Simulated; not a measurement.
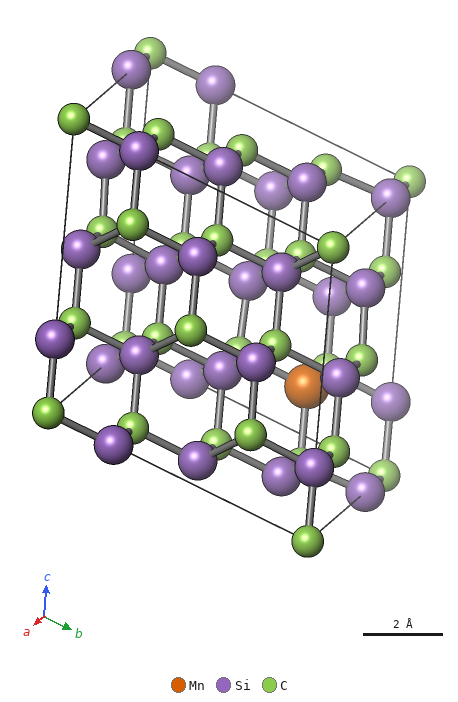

The input geometry (ball-and-stick view of the cell of the calculation, seen slightly off an axis). Near neighbours in the crystal (not all of them lie inside the picture): Mn has 4 C at 2.00 Å; Si has 4 C at 1.86 to 1.90 Å; C has 1 Mn at 2.00 Å and 3 Si at 1.86 Å; C has 4 Si at 1.89 to 1.90 Å.

**Geometry relaxation of MnSi₁₅C₁₆ (charge +4) (part 1 of 3)**

The run: geometry relaxation of MnSi₁₅C₁₆ (defect cell, 32 atoms in the cell, total charge +4). Method and program: DFT, PBE, plane waves, PAW, spin-polarised.

The structure derives from a Materials Project entry. Some settings of this run were made unusual or wrong on purpose.

### Log
```
The last accepted step is kept in [file] (removed where the run ends without a failure and the disk answers)
Engine: dft, aarch64-unknown-linux-gnu
Pseudopotentials: kind: paw
Pseudopotential: Mn, paw, valence charge 15, recommended cutoff 420 eV (normal), Mn.paw
Pseudopotential: Si, paw, valence charge 4, recommended cutoff 420 eV (normal), Si.paw
Pseudopotential: C, paw, valence charge 4, recommended cutoff 420 eV (normal), C.paw
Functional definition: PBE
  parameter kappa = 0.804
  parameter beta = 0.06672455060314922
  exchange = pbe_x(kappa = kappa, mu = beta*pi^2/3)
  correlation = pbe_c(beta = beta)
Crystal: 32 atoms, lattice volume = 336.048 Å³
Basis set: ecut = 420 eV, 6603 PW (Γ), exchange–correlation on 108×108×108 points (8 copies of the dense FFT grid, shifted against one another)
Bands: 101, of which v1, the nominal top of the filled ones, is band 68 counted from 1 (67 counted from 0)
Symmetry: 24 space group operations
Space group: I-43m (ITA 217), of the structure as read, at distance tolerance 7.0e-5 Å
Magnetic group: BNS 217.78 (UNI 1580), of the structure as read, at distance tolerance 7.0e-5 Å
k-points: 6 of 64 (time reversal used)
Non-local potential: Mn, projectors of the file, l = 0: 3, l = 1: 2, l = 2: 3, l = 3: 1
Non-local potential: Si, projectors of the file, l = 0: 2, l = 1: 2, l = 2: 2
Non-local potential: C, projectors of the file, l = 0: 2, l = 1: 2, l = 2: 1
PAW form: soft (Blöchl's): semilocal exchange-correlation on the pseudo side does not see the compensation charge
PAW one-centre angular grid: Mn, 590 points (default); XC on 64 Gauss nodes
PAW one-centre angular grid: Si, 110 points (default); XC on 64 Gauss nodes
PAW one-centre angular grid: C, 110 points (default); XC on 64 Gauss nodes
Initial density: superposition of atomic densities (chi_scale 0.1, normalization cell, long waves kept (reshape's long-wave potential 0.17 eV rms))
Starting moments: Σ|m| = 2 μB on 1 of 32 sites
Initial wavefunctions: pseudopotential atomic-orbital guess
Functional: x = pbe(κ = 0.804, μ = 0.2195149727645171), c = pbe(β = 0.06672455060314922)
SCF iter   1: F=—  HF=-17521.787189 eV  |F-HF|=—  |Δ(HF+E_count)|=         —  Δρ=9.35e-2 (↑9.35e-2 ↓8.53e-2)  dr2=1.45e2  dr2_m=2.25e-1  M=1.908 μB ∫|m|=2.496 μB  β_m=0.30  ethr=3.10e-3  ⟨swp⟩=6.0  Hψ=5427  notcnv=0  defer=117
Mixer restart at iter 1: flushing history
preconditioner: auto → Resta (q_TF=auto, 2.344 Å⁻¹)  ε∞=4.8  [insulator: Δε(μ)=0.020 eV  Ē_g=11.736 eV  σ=0.010 eV  W_gap=0.73  n_scr=78 (ndim 8)  ℏωp=22.8 eV  f_vac=0.000  D(μ)=20.17/eV (n_scr^D=200)  ε∞_Penn≈4.8]
spin=Collinear: Resta preconditioning applied to the charge; magnetization (m = ρ↑ − ρ↓) channel mixes plain (no charge-response kernel on spin).
SCF iter   2: F=—  HF=-17502.256660 eV  |F-HF|=—  |Δ(HF+E_count)|=    1.95e1  Δρ=4.50e-2 (↑4.37e-2 ↓4.50e-2)  dr2=3.34e1  dr2_m=1.54e-1  M=1.812 μB ∫|m|=2.496 μB  β_m=0.39  ethr=3.10e-3  ⟨swp⟩=3.8  Hψ=2439  notcnv=0  defer=332
SCF iter   3: F=—  HF=-17492.946154 eV  |F-HF|=—  |Δ(HF+E_count)|=    9.31e0  Δρ=2.37e-2 (↑2.37e-2 ↓1.94e-2)  dr2=7.51e0  dr2_m=8.81e-2  M=1.813 μB ∫|m|=2.649 μB  β_m=0.40  ethr=3.10e-3  ⟨swp⟩=3.0  Hψ=2341  notcnv=0  defer=332
SCF iter   4: F=—  HF=-17491.905133 eV  |F-HF|=—  |Δ(HF+E_count)|=    1.04e0  Δρ=9.50e-3 (↑9.37e-3 ↓9.50e-3)  dr2=7.26e-1  dr2_m=7.42e-3  M=1.812 μB ∫|m|=2.657 μB  β_m=0.66  ethr=3.10e-3  ⟨swp⟩=3.8  Hψ=2099  notcnv=0  defer=329
SCF iter   5: F=—  HF=-17491.919332 eV  |F-HF|=—  |Δ(HF+E_count)|=   1.42e-2  Δρ=4.38e-3 (↑4.38e-3 ↓4.04e-3)  dr2=3.27e-1  dr2_m=1.18e-3  M=1.812 μB ∫|m|=2.745 μB  β_m=0.66  ethr=5.38e-4  ⟨swp⟩=2.8  Hψ=2004  notcnv=0  defer=332
SCF iter   6: F=—  HF=-17491.929042 eV  |F-HF|=—  |Δ(HF+E_count)|=   9.71e-3  Δρ=2.79e-3 (↑1.02e-3 ↓2.79e-3)  dr2=4.98e-2  dr2_m=3.91e-3  M=1.812 μB ∫|m|=2.767 μB  β_m=0.65  ethr=2.43e-4  ⟨swp⟩=2.0  Hψ=1301  notcnv=0  defer=332
SCF iter   7: F=—  HF=-17491.937664 eV  |F-HF|=—  |Δ(HF+E_count)|=         —  Δρ=2.48e-3 (↑2.40e-3 ↓2.48e-3)  dr2=1.72e-3  dr2_m=1.80e-2  M=1.812 μB ∫|m|=2.897 μB  β_m=0.65  ethr=3.69e-5  ⟨swp⟩=2.1  Hψ=1617  notcnv=0  defer=332
Mixer restart at iter 7: flushing history
SCF iter   8: F=—  HF=-17491.936945 eV  |F-HF|=—  |Δ(HF+E_count)|=   7.18e-4  Δρ=1.47e-3 (↑1.47e-3 ↓1.04e-3)  dr2=6.31e-4  dr2_m=4.75e-3  M=1.812 μB ∫|m|=2.929 μB  β_m=0.83  ethr=1.27e-6  ⟨swp⟩=2.0  Hψ=1974  notcnv=0  defer=332
SCF iter   9: F=—  HF=-17491.937534 eV  |F-HF|=—  |Δ(HF+E_count)|=   5.89e-4  Δρ=1.01e-3 (↑1.01e-3 ↓3.95e-4)  dr2=6.16e-3  dr2_m=3.14e-4  M=1.812 μB ∫|m|=2.946 μB  β_m=0.58  ethr=4.68e-7  ⟨swp⟩=2.5  Hψ=2120  notcnv=0  defer=332
SCF iter  10: F=—  HF=-17491.936874 eV  |F-HF|=—  |Δ(HF+E_count)|=   6.60e-4  Δρ=1.29e-4 (↑1.29e-4 ↓5.14e-5)  dr2=7.67e-5  dr2_m=1.52e-5  M=1.812 μB ∫|m|=2.957 μB  β_m=0.72  ethr=4.68e-7  ⟨swp⟩=2.2  Hψ=2095  notcnv=0  defer=332
SCF iter  11: F=—  HF=-17491.936883 eV  |F-HF|=—  |Δ(HF+E_count)|=   8.99e-6  Δρ=3.83e-5 (↑1.63e-5 ↓3.83e-5)  dr2=5.29e-6  dr2_m=1.23e-6  M=1.812 μB ∫|m|=2.961 μB  β_m=0.74  ethr=5.68e-8  ⟨swp⟩=2.0  Hψ=2023  notcnv=0  defer=332
SCF iter  12: F=—  HF=-17491.936885 eV  |F-HF|=—  |Δ(HF+E_count)|=   1.67e-6  Δρ=1.88e-5 (↑1.08e-5 ↓1.88e-5)  dr2=2.52e-6  dr2_m=1.87e-7  M=1.812 μB ∫|m|=2.962 μB  β_m=0.87  ethr=3.92e-9  ⟨swp⟩=2.5  Hψ=1917  notcnv=0  defer=332
SCF iter  13: F=-17491.936882 eV  HF=-17491.936885 eV  |F-HF|=3.26e-6  |Δ(HF+E_count)|=   5.72e-7  Δρ=1.57e-5 (↑1.57e-5 ↓1.33e-5)  dr2=3.41e-6  dr2_m=1.57e-8  M=1.812 μB ∫|m|=2.963 μB  ethr=1.87e-9  ⟨swp⟩=12.3  Hψ=7143  notcnv=0
SCF 1 converged in 13 iterations: F = -17491.936882 eV  dr2 = 3.41e-6
  greatest PAW one-centre occupation: 1.000 electrons in one spin orbital (limit 2), on the Mn atom at site 0 (counted from 0), in its partial waves of l = 0
relax step   1: F+E_penalty+E_count = -17491.93688215 eV  Δ(F+E_penalty+E_count) = +0.000e0 eV  max|allowed force component| = 1.067e0 eV/Å  Δτ_max = 0.0000 Å  (13 SCF iters, dr2 threshold 1.56e-5 eV, accepted)
Initial density: handed on by an earlier stage of this run
Starting moments: Σ|m| = 2 μB on 1 of 32 sites; this step starts from the density that it was given
Initial wavefunctions: those handed on with the density
iter 1 solved again at ethr=1.40e-4 eV; its pass at ethr=3.10e-3 eV (dr2=1.89e-1 eV) is discarded
SCF iter   1: F=—  HF=-17492.368043 eV  |F-HF|=—  |Δ(HF+E_count)|=         —  Δρ=9.52e-3 (↑9.52e-3 ↓5.91e-3)  dr2=1.92e-1  dr2_m=1.50e-1  M=1.546 μB ∫|m|=2.596 μB  β_m=0.30  ethr=1.40e-4  ⟨swp⟩=1.5  Hψ=3014  notcnv=0  defer=332
preconditioner: auto → Kerker (q_TF=auto, 2.344 Å⁻¹)  [metal: Δε(μ)=0.005 eV  Ē_g=11.124 eV  σ=0.010 eV  W_gap=0.25  n_scr=78 (ndim 8)  ℏωp=22.8 eV  f_vac=0.000  D(μ)=23.83/eV (n_scr^D=248)]
spin=Collinear: Kerker preconditioning applied to the charge; magnetization (m = ρ↑ − ρ↓) channel mixes plain (no charge-response kernel on spin).
SCF iter   2: F=—  HF=-17492.313848 eV  |F-HF|=—  |Δ(HF+E_count)|=   5.42e-2  Δρ=4.17e-3 (↑3.78e-3 ↓4.17e-3)  dr2=9.95e-2  dr2_m=3.42e-2  M=1.783 μB ∫|m|=2.680 μB  β_m=0.43  ethr=1.40e-4  ⟨swp⟩=2.0  Hψ=1280  notcnv=0  defer=332
preconditioner: auto → Resta (q_TF=auto, 2.344 Å⁻¹)  ε∞=5.2  [insulator: Δε(μ)=0.019 eV  Ē_g=11.122 eV  σ=0.010 eV  W_gap=0.82  n_scr=78 (ndim 8)  ℏωp=22.8 eV  f_vac=0.000  D(μ)=14.03/eV (n_scr^D=134)  ε∞_Penn≈5.2]
spin=Collinear: Resta preconditioning applied to the charge; magnetization (m = ρ↑ − ρ↓) channel mixes plain (no charge-response kernel on spin).
SCF iter   3: F=—  HF=-17492.304865 eV  |F-HF|=—  |Δ(HF+E_count)|=   8.98e-3  Δρ=4.01e-3 (↑4.01e-3 ↓1.95e-3)  dr2=2.80e-2  dr2_m=2.38e-2  M=1.720 μB ∫|m|=2.611 μB  β_m=0.46  ethr=7.37e-5  ⟨swp⟩=2.9  Hψ=1702  notcnv=0  defer=332
SCF iter   4: F=—  HF=-17492.293572 eV  |F-HF|=—  |Δ(HF+E_count)|=   1.13e-2  Δρ=4.35e-4 (↑4.35e-4 ↓4.22e-4)  dr2=7.85e-4  dr2_m=3.18e-4  M=1.809 μB ∫|m|=2.639 μB  β_m=0.70  ethr=2.07e-5  ⟨swp⟩=2.0  Hψ=1928  notcnv=0  defer=332
SCF iter   5: F=—  HF=-17492.293580 eV  |F-HF|=—  |Δ(HF+E_count)|=   7.64e-6  Δρ=2.83e-4 (↑2.83e-4 ↓1.32e-4)  dr2=4.56e-4  dr2_m=2.89e-5  M=1.811 μB ∫|m|=2.629 μB  β_m=0.65  ethr=5.81e-7  ⟨swp⟩=2.5  Hψ=1967  notcnv=0  defer=332
SCF iter   6: F=—  HF=-17492.293685 eV  |F-HF|=—  |Δ(HF+E_count)|=   1.05e-4  Δρ=7.31e-5 (↑7.31e-5 ↓3.32e-5)  dr2=2.93e-5  dr2_m=3.16e-6  M=1.812 μB ∫|m|=2.629 μB  β_m=0.83  ethr=3.37e-7  ⟨swp⟩=2.0  Hψ=2074  notcnv=0  defer=332
SCF iter   7: F=-17492.293669 eV  HF=-17492.293699 eV  |F-HF|=3.06e-5  |Δ(HF+E_count)|=   1.46e-5  Δρ=5.67e-5 (↑5.67e-5 ↓2.76e-5)  dr2=3.26e-5  dr2_m=7.48e-7  M=1.812 μB ∫|m|=2.629 μB  ethr=2.17e-8  ⟨swp⟩=10.8  Hψ=6500  notcnv=0
SCF 2 converged in 7 iterations: F = -17492.293669 eV  dr2 = 3.26e-5
relax step   2: F+E_penalty+E_count = -17492.29366883 eV  Δ(F+E_penalty+E_count) = -3.568e-1 eV  max|allowed force component| = 7.846e-1 eV/Å  Δτ_max = 0.0490 Å  (7 SCF iters, dr2 threshold 7.11e-5 eV, accepted)
iter 1 solved again at ethr=1.08e-3 eV; its pass at ethr=3.10e-3 eV (dr2=1.46e0 eV) is discarded
SCF iter   1: F=—  HF=-17493.334178 eV  |F-HF|=—  |Δ(HF+E_count)|=         —  Δρ=3.14e-2 (↑3.14e-2 ↓1.88e-2)  dr2=1.45e0  dr2_m=1.72e0  M=0.625 μB ∫|m|=1.415 μB  β_m=0.30  ethr=1.08e-3  ⟨swp⟩=1.2  Hψ=4295  notcnv=0  defer=323
preconditioner: auto → Resta (q_TF=auto, 2.344 Å⁻¹)  ε∞=5.2  [insulator: Δε(μ)=0.066 eV  Ē_g=11.145 eV  σ=0.010 eV  W_gap=0.50  n_scr=78 (ndim 8)  ℏωp=22.8 eV  f_vac=0.000  D(μ)=21.21/eV (n_scr^D=224)  ε∞_Penn≈5.2]
spin=Collinear: Resta preconditioning applied to the charge; magnetization (m = ρ↑ − ρ↓) channel mixes plain (no charge-response kernel on spin).
SCF iter   2: F=—  HF=-17492.840865 eV  |F-HF|=—  |Δ(HF+E_count)|=   4.93e-1  Δρ=1.60e-2 (↑1.46e-2 ↓1.60e-2)  dr2=5.77e-1  dr2_m=6.40e-1  M=0.625 μB ∫|m|=1.472 μB  β_m=0.47  ethr=1.08e-3  ⟨swp⟩=2.0  Hψ=1439  notcnv=0  defer=327
SCF iter   3: F=—  HF=-17492.867229 eV  |F-HF|=—  |Δ(HF+E_count)|=   2.64e-2  Δρ=1.56e-2 (↑1.56e-2 ↓5.48e-3)  dr2=3.54e-1  dr2_m=3.25e-1  M=0.625 μB ∫|m|=1.199 μB  β_m=0.48  ethr=4.27e-4  ⟨swp⟩=3.0  Hψ=2186  notcnv=0  defer=327
SCF iter   4: F=—  HF=-17492.750147 eV  |F-HF|=—  |Δ(HF+E_count)|=   1.17e-1  Δρ=2.25e-3 (↑2.07e-3 ↓2.25e-3)  dr2=6.16e-3  dr2_m=1.23e-2  M=0.625 μB ∫|m|=1.118 μB  β_m=0.74  ethr=2.63e-4  ⟨swp⟩=2.4  Hψ=2246  notcnv=0  defer=339
SCF iter   5: F=—  HF=-17492.749973 eV  |F-HF|=—  |Δ(HF+E_count)|=   1.73e-4  Δρ=1.61e-3 (↑1.61e-3 ↓3.48e-4)  dr2=1.31e-2  dr2_m=1.65e-3  M=0.625 μB ∫|m|=0.997 μB  β_m=0.77  ethr=4.56e-6  ⟨swp⟩=2.5  Hψ=2106  notcnv=0  defer=339
SCF iter   6: F=—  HF=-17492.751200 eV  |F-HF|=—  |Δ(HF+E_count)|=   1.23e-3  Δρ=8.21e-4 (↑8.21e-4 ↓1.37e-4)  dr2=2.32e-3  dr2_m=6.51e-4  M=0.625 μB ∫|m|=0.975 μB  β_m=0.89  ethr=4.56e-6  ⟨swp⟩=2.5  Hψ=2086  notcnv=0  defer=339
SCF iter   7: F=—  HF=-17492.751060 eV  |F-HF|=—  |Δ(HF+E_count)|=   1.40e-4  Δρ=7.98e-5 (↑3.23e-5 ↓7.98e-5)  dr2=4.76e-5  dr2_m=2.40e-6  M=0.625 μB ∫|m|=0.961 μB  β_m=0.94  ethr=1.72e-6  ⟨swp⟩=2.0  Hψ=1816  notcnv=0  defer=339
SCF iter   8: F=—  HF=-17492.751082 eV  |F-HF|=—  |Δ(HF+E_count)|=   2.18e-5  Δρ=5.42e-5 (↑5.42e-5 ↓4.53e-5)  dr2=3.51e-5  dr2_m=1.31e-7  M=0.625 μB ∫|m|=0.959 μB  β_m=0.97  ethr=3.53e-8  ⟨swp⟩=1.5  Hψ=1304  notcnv=0  defer=339
SCF iter   9: F=-17492.751079 eV  HF=-17492.751082 eV  |F-HF|=3.13e-6  |Δ(HF+E_count)|=   6.66e-7  Δρ=1.57e-5 (↑1.57e-5 ↓1.20e-5)  dr2=3.51e-6  dr2_m=2.08e-8  M=0.625 μB ∫|m|=0.957 μB  ethr=2.60e-8  ⟨swp⟩=11.8  Hψ=6961  notcnv=0
SCF 3 converged in 9 iterations: F = -17492.751079 eV  dr2 = 3.51e-6
relax step   3: F+E_penalty+E_count = -17492.75107919 eV  Δ(F+E_penalty+E_count) = -4.574e-1 eV  max|allowed force component| = 2.524e-1 eV/Å  Δτ_max = 0.1182 Å  (9 SCF iters, dr2 threshold 3.85e-5 eV, accepted)
SCF iter   1: F=—  HF=-17492.778193 eV  |F-HF|=—  |Δ(HF+E_count)|=         —  Δρ=2.60e-3 (↑2.48e-3 ↓2.60e-3)  dr2=3.42e-2  dr2_m=1.21e-2  M=0.625 μB ∫|m|=0.910 μB  β_m=0.65  ethr=8.54e-4  ⟨swp⟩=2.9  Hψ=2194  notcnv=0  defer=342
preconditioner: auto → Resta (q_TF=auto, 2.344 Å⁻¹)  ε∞=5.2  [insulator: Δε(μ)=0.055 eV  Ē_g=11.117 eV  σ=0.010 eV  W_gap=0.50  n_scr=78 (ndim 8)  ℏωp=22.8 eV  f_vac=0.000  D(μ)=21.17/eV (n_scr^D=224)  ε∞_Penn≈5.2]
spin=Collinear: Resta preconditioning applied to the charge; magnetization (m = ρ↑ − ρ↓) channel mixes plain (no charge-response kernel on spin).
SCF iter   2: F=—  HF=-17492.770308 eV  |F-HF|=—  |Δ(HF+E_count)|=   7.88e-3  Δρ=1.19e-3 (↑1.19e-3 ↓7.84e-4)  dr2=3.67e-3  dr2_m=2.36e-3  M=0.625 μB ∫|m|=0.895 μB  β_m=0.54  ethr=2.54e-5  ⟨swp⟩=2.5  Hψ=2069  notcnv=0  defer=342
SCF iter   3: F=—  HF=-17492.770379 eV  |F-HF|=—  |Δ(HF+E_count)|=   7.06e-5  Δρ=8.28e-4 (↑8.28e-4 ↓7.66e-4)  dr2=3.85e-4  dr2_m=1.81e-3  M=0.625 μB ∫|m|=0.882 μB  β_m=0.77  ethr=2.72e-6  ⟨swp⟩=2.0  Hψ=1851  notcnv=0  defer=342
SCF iter   4: F=—  HF=-17492.771105 eV  |F-HF|=—  |Δ(HF+E_count)|=   7.26e-4  Δρ=5.12e-4 (↑5.12e-4 ↓1.17e-4)  dr2=7.58e-4  dr2_m=2.86e-4  M=0.625 μB ∫|m|=0.849 μB  β_m=0.88  ethr=2.85e-7  ⟨swp⟩=2.0  Hψ=2079  notcnv=0  defer=342
SCF iter   5: F=—  HF=-17492.771169 eV  |F-HF|=—  |Δ(HF+E_count)|=   6.36e-5  Δρ=1.73e-4 (↑1.73e-4 ↓1.71e-4)  dr2=2.12e-4  dr2_m=1.20e-6  M=0.625 μB ∫|m|=0.840 μB  β_m=0.79  ethr=2.85e-7  ⟨swp⟩=2.0  Hψ=2082  notcnv=0  defer=342
SCF iter   6: F=—  HF=-17492.771084 eV  |F-HF|=—  |Δ(HF+E_count)|=   8.50e-5  Δρ=4.45e-5 (↑2.64e-5 ↓4.45e-5)  dr2=9.96e-6  dr2_m=6.57e-7  M=0.625 μB ∫|m|=0.836 μB  β_m=0.90  ethr=1.57e-7  ⟨swp⟩=2.0  Hψ=2082  notcnv=0  defer=342
SCF iter   7: F=—  HF=-17492.771091 eV  |F-HF|=—  |Δ(HF+E_count)|=   7.66e-6  Δρ=2.86e-5 (↑2.86e-5 ↓2.60e-5)  dr2=1.03e-5  dr2_m=3.06e-8  M=0.625 μB ∫|m|=0.834 μB  β_m=0.95  ethr=7.38e-9  ⟨swp⟩=2.0  Hψ=1976  notcnv=0  defer=342
SCF iter   8: F=—  HF=-17492.771095 eV  |F-HF|=—  |Δ(HF+E_count)|=   3.93e-6  Δρ=1.11e-5 (↑1.11e-5 ↓9.67e-6)  dr2=1.89e-6  dr2_m=5.05e-9  M=0.625 μB ∫|m|=0.833 μB  β_m=0.97  ethr=7.38e-9  ⟨swp⟩=2.0  Hψ=2011  notcnv=0  defer=342
SCF iter   9: F=-17492.771091 eV  HF=-17492.771096 eV  |F-HF|=5.05e-6  |Δ(HF+E_count)|=   1.08e-6  Δρ=1.90e-5 (↑1.90e-5 ↓1.41e-5)  dr2=5.31e-6  dr2_m=1.98e-8  M=0.625 μB ∫|m|=0.833 μB  ethr=1.40e-9  ⟨swp⟩=9.2  Hψ=6191  notcnv=0
SCF 4 converged in 9 iterations: F = -17492.771091 eV  dr2 = 5.31e-6
relax step   4: F+E_penalty+E_count = -17492.77109122 eV  Δ(F+E_penalty+E_count) = -2.001e-2 eV  max|allowed force component| = 8.752e-2 eV/Å  Δτ_max = 0.0203 Å  (9 SCF iters, dr2 threshold 6.59e-6 eV, accepted)
```

Cost: the run behind this (32 atoms in its input) took 2.2 min of wall time on 4 threads of Arm Neoverse V1, with a peak memory of 1.2 GiB. Launch command: `dft run input.yaml --threads 4 --pin off --max-ram 8192MiB --backend cpu --events-out ev --progress --plain --runs-dir out`. The host was shared with other jobs. The program was a development build.
